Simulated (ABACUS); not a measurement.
**MnCl₂: 5 runs along one coordinate**

System: MnCl₂ (3 atoms in the cell).
Method: Kohn-Sham DFT of a periodic cell, PBE, PseudoDojo NC SR 0.4.1 PBE standard, spin-polarised (ABACUS 3.10.1).

The 5 runs differ only in the geometry, by an even scaling of the cell at fixed fractional positions. The structure derives from an entry of the Crystallography Open Database.

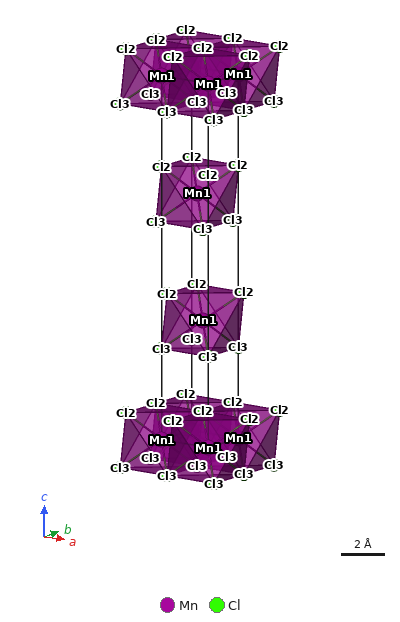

Figure 1. The structure of run 3 (polyhedral view of the cell 3 times as large as that of the calculation, set on its symmetry axes, seen slightly off an axis; polyhedra are completed across the faces of the cell; atoms are numbered from 1 in the order of the input).

## The input of run 3
```
INPUT_PARAMETERS
suffix              MnCl2
calculation         scf
basis_type          pw
pseudo_dir          ./
symmetry            1
dft_functional      pbe
ecutwfc             97
pseudo_rcut         10
nspin               2
nbands              21
ks_solver           dav
smearing_method     fd
smearing_sigma      0.00367493
scf_thr             1e-08
scf_nmax            100
mixing_type         broyden
mixing_beta         0.4
cal_force           1
cal_stress          1
kpar                4
```

## File STRU of run 3
```
ATOMIC_SPECIES
Mn 54.9380 Mn.upf
Cl 35.4500 Cl.upf

LATTICE_CONSTANT
1.8897261246

LATTICE_VECTORS
1.8306304998 1.0569150118 5.7842493816
-1.8306304998 1.0569150118 5.7842493816
0.0000000000 -2.1138300236 5.7842493816

ATOMIC_POSITIONS
Direct

Mn
0.0
1
0.0000000000 0.0000000000 0.0000000000 1 1 1 mag 4

Cl
0.0
2
0.7500000000 0.7500000000 0.7500000000 1 1 1 mag 0
0.2500000000 0.2500000000 0.2500000000 1 1 1 mag 0
```

## File KPT of run 3
```
K_POINTS
0
Gamma
9 9 9 0 0 0
```

Command:
```bash
OMP_NUM_THREADS=1 mpirun -np 4 abacus > log
```

Run 4 differs from it as follows:
```diff
-1.8306304998 1.0569150118 5.7842493816
--1.8306304998 1.0569150118 5.7842493816
-0.0000000000 -2.1138300236 5.7842493816
+1.8430000000 1.0640565461 5.8233333333
+-1.8430000000 1.0640565461 5.8233333333
+0.0000000000 -2.1281130922 5.8233333333
```

## Results, with one run withheld

```tsv
run	volume per atom (Å³)	free energy per atom, from the lowest run given (meV)	pressure (GPa)	gap on the mesh (eV)
1	21.469	8.77	2.74	1.62
2	21.926	2.73	1.52	1.72
3	22.383	0.00	0.41	1.81
4	22.840	?	?	?
5	23.297	3.16	−1.46	1.97
```

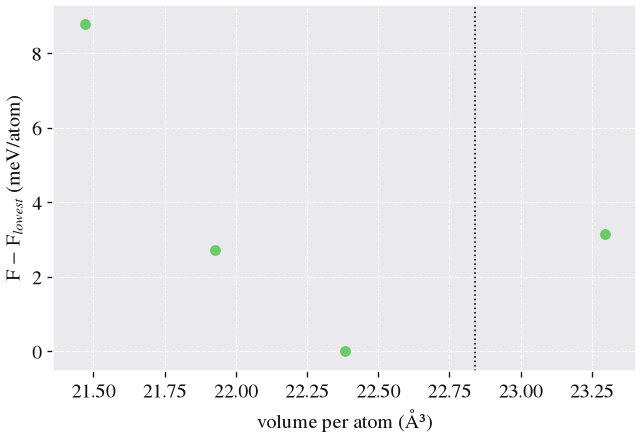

Figure 2. Free energy per atom of the runs given; the dotted line marks run 4.

Fit the runs given and predict run 4.

A quadratic polynomial in V^(−2/3) (the Birch–Murnaghan form), fitted to the 4 runs given, misses them by under 0.01 meV per atom. With x = V^(−2/3) − 0.12640 Å⁻², it reads F = 0.46126 + 1191.3 x + 4.9922e+05 x² (meV per atom). At run 4 it gives 0.23 meV per atom, and the run itself gives 0.25. The slope of the fit gives a pressure −dF/dV of −0.57 GPa there, and the run prints −0.58 GPa. The fit has its minimum at 22.571 Å³ per atom, where V d²F/dV² gives 49.4 GPa. Cell shape and fractional positions are held, so this is the stiffness under even scaling; the relaxed bulk modulus wasn't computed and can be far lower in a crystal of layers, chains or molecules like this one. The gap on the mesh goes, without turning, from 1.62 eV in run 1 to 1.97 eV in run 5; run 4 has 1.89 eV. These are gaps of this functional on this mesh, which can miss the band edges; they aren't the measured gap.

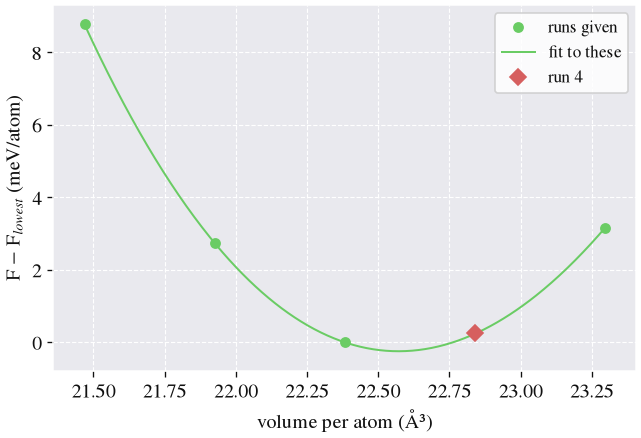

Figure 3. The fit and the withheld run.

## Some lines of the output (run 4)
```
[...]
 E_Fermi        0.4088716956         5.5629848109
 E_Fermi        0.4162818941         5.6638057335
 E_Fermi        0.4171098776         5.6750710279
 E_Fermi        0.4173664877         5.6785623868
 E_Fermi        0.4183584143         5.6920582405
 E_Fermi        0.4175867218         5.6815588251
 E_Fermi        0.4179369429         5.6863238283
 E_Fermi        0.4180023731         5.6872140514
 E_KS(sigma->0) -283.6785576614      -3859.6447846169
 E_Fermi        0.4180222373         5.6874843185
 final etot is -3859.6447846 eV
 EFERMI = 5.6874843185 eV
 TOTAL-PRESSURE: -5.766826 KBAR
 !FINAL_ETOT_IS -3859.6447846172854952 eV
```

Notes: Semilocal DFT without U tends to delocalise the d electrons of such compounds and to underestimate the gap.

Time and hardware: 5 timed runs behind this (PBE equation of state; inputs of 3 atoms) needed 3.9 to 5.3 min of wall time each (median 5.2 min), on 4 MPI ranks of Intel Xeon Platinum 8488C (Sapphire Rapids). The hosts were shared with other jobs, which can slow a run.
